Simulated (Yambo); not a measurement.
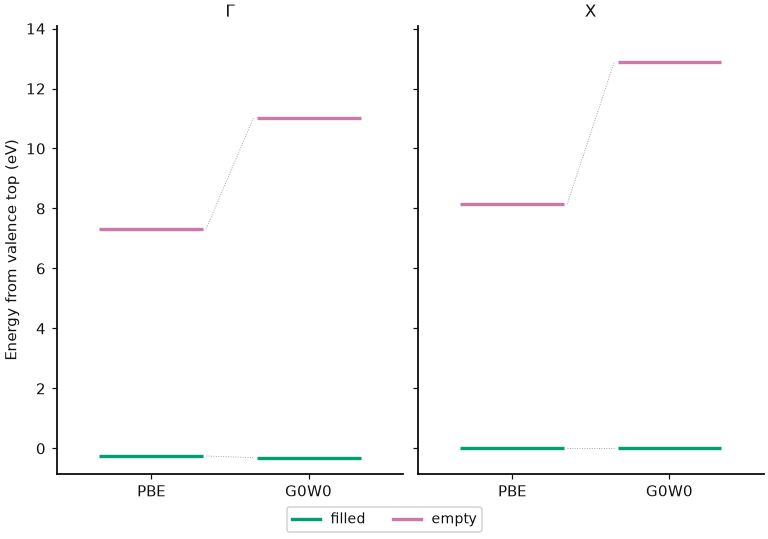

Levels at Γ and X in PBE and in G0W0, each set counted from its own valence top. Only the states that were corrected are drawn, so degenerate partners can be missing.

System: fluorite-type CaF2, space group Fm-3m (No. 225), 3 atoms in the primitive cell; cubic a = 5.462 Å. Starting point: PBE, PseudoDojo 0.4.1 SR PBE standard, no spin polarisation, no spin-orbit coupling, 6×6×6 k mesh, 1143 eV cutoff, fixed occupations (Yambo 5.3.0). Many-body step: G0W0 with frequency dependence of W plasmon pole, bands in the response 92, bands in the self-energy 92, cutoff of the response matrix 12 Ry and cutoff of exchange and Vxc 84 Ry.

By how much does the gap open?

Answer. Over the k points that were corrected, the smallest gap goes from 7.33 eV in PBE (X to Γ) to 11.02 eV in G0W0 (X to Γ), a change of +3.69 eV (+50 %).

What are the quasiparticle weights at the band edges?

Answer. The quasiparticle weight (renormalisation factor) lies between 0.81 and 0.89 for the top filled and first empty levels.

Is the correction a rigid shift of the empty levels?

Answer. Counted from the valence top, the lowest empty level moves by +3.69 eV at Γ and +4.75 eV at X: a spread of 1.06 eV on a mean of 4.22 eV, so one scissor shift doesn't describe this level.

```csv
k point,PBE direct gap (eV),G0W0 direct gap (eV)
Γ,7.59,11.33
X,8.14,12.89
```

The screening block or the number of bands is too small for a converged GW gap. Bands, cutoffs and mesh are finite, so these values aren't at the basis limit.

The Yambo run behind this (3 atoms in its input) took 16 min of wall time on one thread of Intel Xeon Platinum 8488C (Sapphire Rapids). The host was shared, so the time is rough. The ground-state run before it isn't counted.
